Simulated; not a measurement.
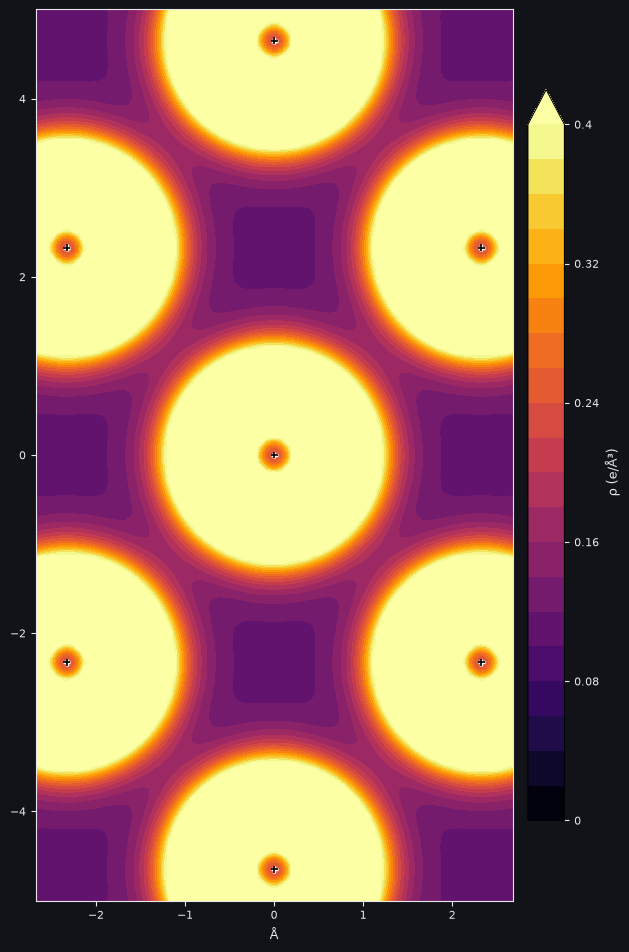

The valence charge density (pseudo) on a plane through atoms (crosses mark nuclei in the plane).

Level of theory: Kohn-Sham DFT of a periodic cell, PBEsol, built-in PAW.

Candidates:
A. SrNbO₃, a = 4.07 Å, b = 4.07 Å, c = 4.07 Å, α = 90.00°, β = 90.00°, γ = 90.00°. Space group Pm-3m; a cell that goes back to a database of computed crystals (as listed there, or changed since), not necessarily the ambient phase; computed pressure about −7 GPa in this cell.
B. Rh, a = 3.80 Å, b = 3.80 Å, c = 3.80 Å, α = 90.00°, β = 90.00°, γ = 90.00°. Space group Fm-3m; computed pressure about −5 GPa in this cell.
C. Ba, a = 4.65 Å, b = 4.65 Å, c = 4.65 Å, α = 90.00°, β = 90.00°, γ = 90.00°. Space group Fm-3m; a cell that goes back to a database of computed crystals (as listed there, or changed since), not necessarily the ambient phase; computed pressure about 20 GPa in this cell.

> Which system is this?

Candidate C: Ba on the (010) plane of the conventional cell, which holds Ba. Ba–Ba (3.29 Å): the density is about 0.17 e/Å³ at the midpoint.

Run times: 3 timed runs behind this needed 0.78 to 5.4 s of wall time each, on 2 threads of Arm Neoverse V1 or Arm Neoverse V2. For example: PBEsol band structure (5 atoms), 4.5 s; PBEsol cell relaxation, 5.4 s. The times give a sense of scale, and aren't a controlled comparison. The hosts were shared, and the program was a development build.
